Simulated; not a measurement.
**ScIn3: densities and their changes**

Space group Pm-3m; the calculation finds a residual pressure of about 3 GPa at this fixed cell.

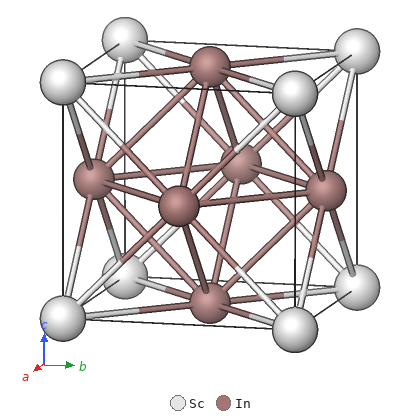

The conventional cell.

Input

```
crystal:
  lattice:
    - [4.46, 0.0, 0.0]
    - [0.0, 4.46, 0.0]
    - [0.0, 0.0, 4.46]
  atoms:
    - { symbol: Sc, position: [0.0, 0.0, 0.0] }
    - { symbol: In, position: [0.0, 0.5, 0.5] }
    - { symbol: In, position: [0.5, 0.0, 0.5] }
    - { symbol: In, position: [0.5, 0.5, 0.0] }
basis:
  ecutwfc: 420
  fft_grid_basis: typed
kpoints:
  mp_grid: { grid: [8, 8, 8] }
hamiltonian:
  xc: pbe
  pseudopotentials: { kind: paw }
scf:
  occupations: { method: gaussian, width: 0.05 }
output:
  forces: true
  stress: true
  eigenvalues: true
  bader: true
  write_density: true
  volumetric_format: npy
  elf: true
```

Launched as:

```sh
dft run input.yaml --threads 1 --pin off --max-ram 2560MiB --backend cpu --events-out ev --progress --plain --runs-dir out
```

The picture shows the conventional cell (a = 4.46 Å, b = 4.46 Å, c = 4.46 Å, α = 90.00°, β = 90.00°, γ = 90.00°).

Theory: DFT PBE, scalar-relativistic, plane waves, PAW.

Core electrons are frozen (PAW), so the maps are meaningful between the atoms, not at the nuclei.

### 1. Bonding charge

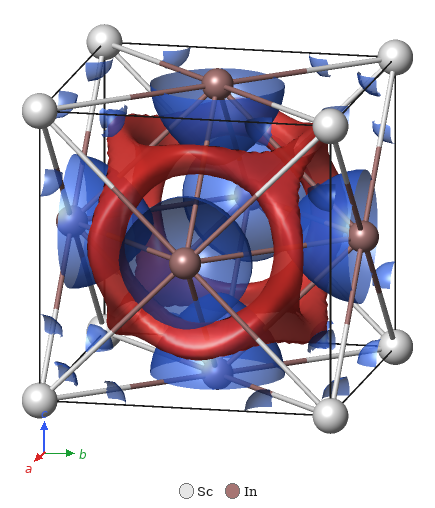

*Deformation density (self-consistent density less superposed neutral spherical atoms): red surfaces at +0.02 and blue ones at −0.02 e/Å³, in the conventional cell seen slightly off an axis (the regions close to the nuclei are left out). Cores are masked to 1.0 Å (Sc) and 0.9 Å (In).*

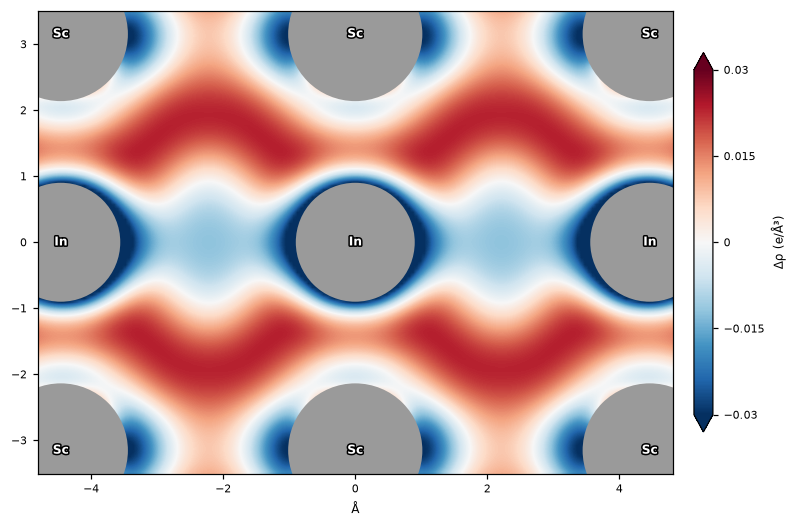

Second picture: a map on the (101) plane of the conventional cell, with grey discs over the atomic cores.

> Where does charge go when the atoms form this crystal?

In–In (3.15 Å): Δρ is +0.019 e/Å³ at the midpoint (this contact isn't in the plane drawn).
In–Sc (3.15 Å): Δρ is +0.011 e/Å³ at the midpoint.
Over the whole cell, outside the masked cores, the largest gain, 0.02 e/Å³, lies 1.8 Å from an indium nucleus and 2.0 Å from a scandium one, and the largest loss lies at the edge of the masked core of In.
In all about 0.17 e an atom is rearranged against the free atoms.

### 2. States by energy

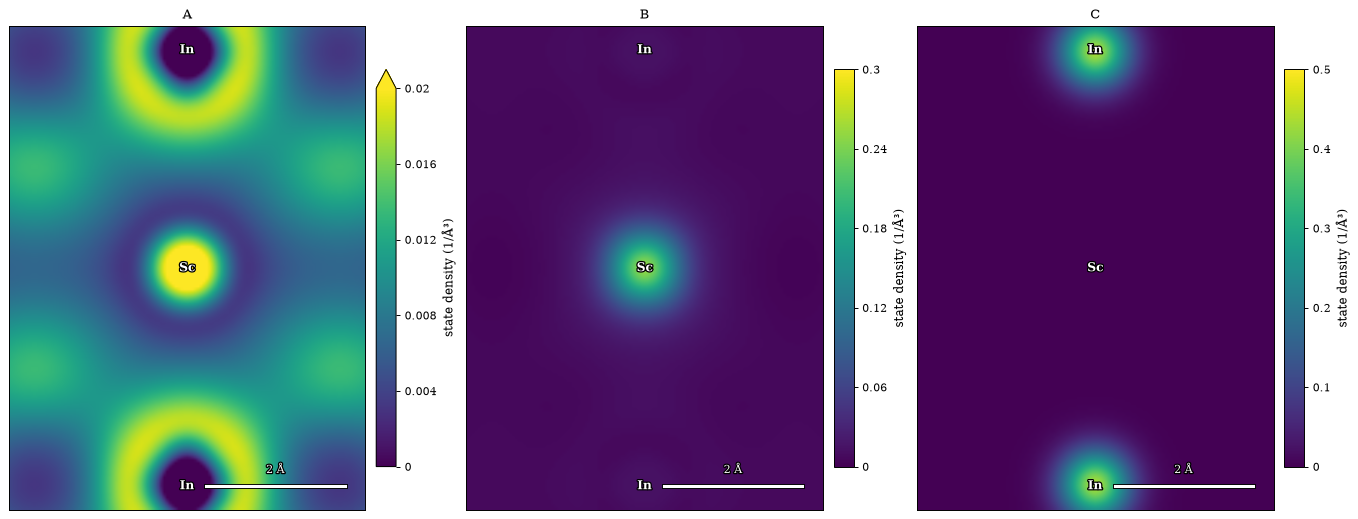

ScIn3: densities of the states in three energy windows, on the (101) plane of the conventional cell.

> Match the panels to the energy ranges (zero at the Fermi level): −15.2 to −14.3 eV, −6.7 to −3.3 eV and 0.0 to +1.2 eV.

Panel A: −6.7 to −3.3 eV, the middle third of the occupied valence band, mainly In 5p (45 %), In 5s (40 %) and Sc 3d (10 %).
Panel B: 0.0 to +1.2 eV, the empty states just over the Fermi level, mainly Sc 3d (50 %), In 5p (30 %) and In 5s (15 %).
Panel C: −15.2 to −14.3 eV, a separate group of bands (semicore or deep states), mainly In 4d (over 95 %).
The characters are Löwdin shares on a minimal set of atomic orbitals. At the bottom of an sp band the diffuse p orbitals of such a set take a share of s-like charge between the atoms, so the p share there is overstated.

### 3. Change of volume

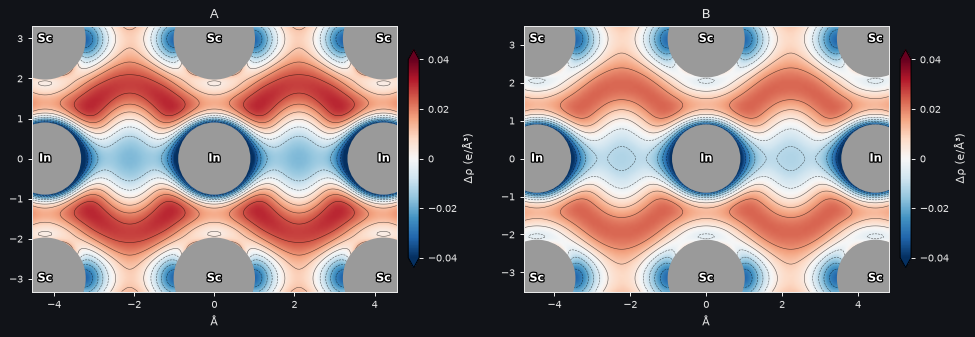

ScIn3: deformation density on the (101) plane of the conventional cell at two volumes, with the same fractional coordinates and one colour scale. Grey discs cover the cores.

> How do the two volumes compare, and how does the bonding charge respond?

B is the larger cell: A has 85 % of the volume of B. From B to A, In–Sc goes from 3.15 to 2.99 Å, and Δρ at its midpoint from +0.011 to +0.014 e/Å³. The pressure is 3 GPa in B and 20 GPa in A. The rearranged charge is 0.17 e an atom in B and 0.18 e in A.

### 4. Moving an atom

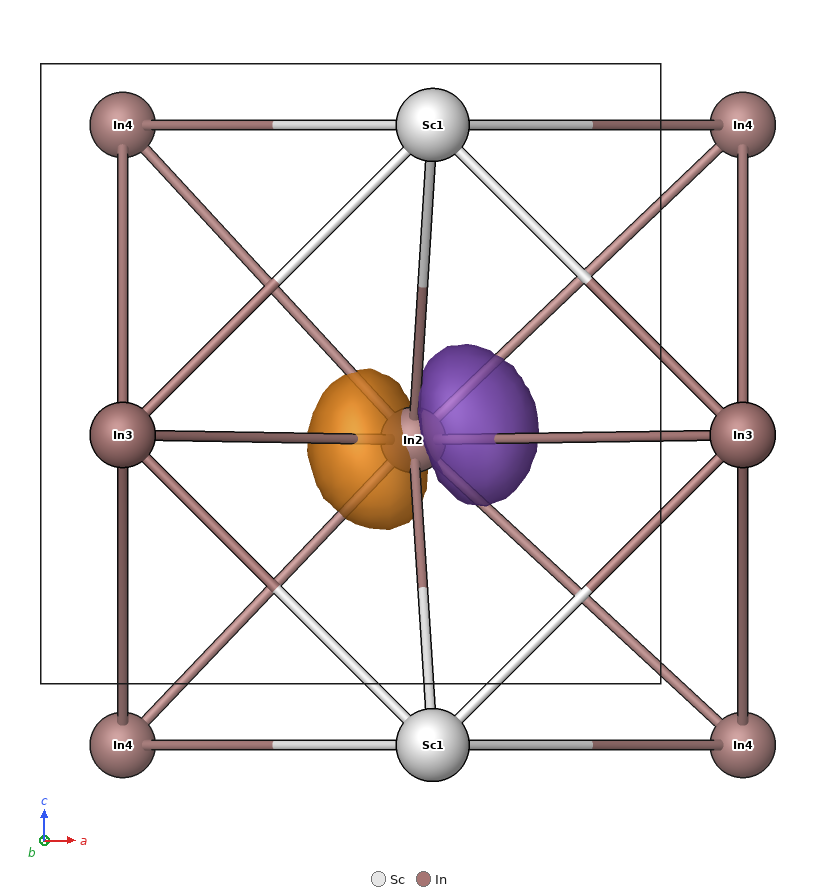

ScIn3: one atom of the 4-atom cell (and its periodic copies) was moved a little. Density after less density before, orange at +0.8 and purple at −0.8 e/Å³, seen along the b axis; cell a = 4.46 Å, b = 4.46 Å, c = 4.46 Å, α = 90.00°, β = 90.00°, γ = 90.00°. The lobes lie largely inside the PAW sphere, where the density is a smoothed one.

> Find the displaced atom and its direction.

In2 moved towards the orange lobe, to the left in the picture. In the run the shift was 0.15 Å roughly along [−2 1 −1] in the axes of the cell drawn.

> What restoring force does the calculation give for this move?

The force on it changes by 0.72 eV/Å along the move, against it: a stiffness of about 4.8 eV/Å² for this sublattice shift.

### 5. Putting it together

The two pressures give a mean stiffness −ΔP/Δln V of about 102 GPa over this range, with the atoms held at their fractional positions.

Cost: 4 timed runs behind this (inputs of 4 atoms) needed 10 s to 2.4 min of wall time each, on one thread of Arm Neoverse N1. The hosts were shared with other jobs. The program was a development build.
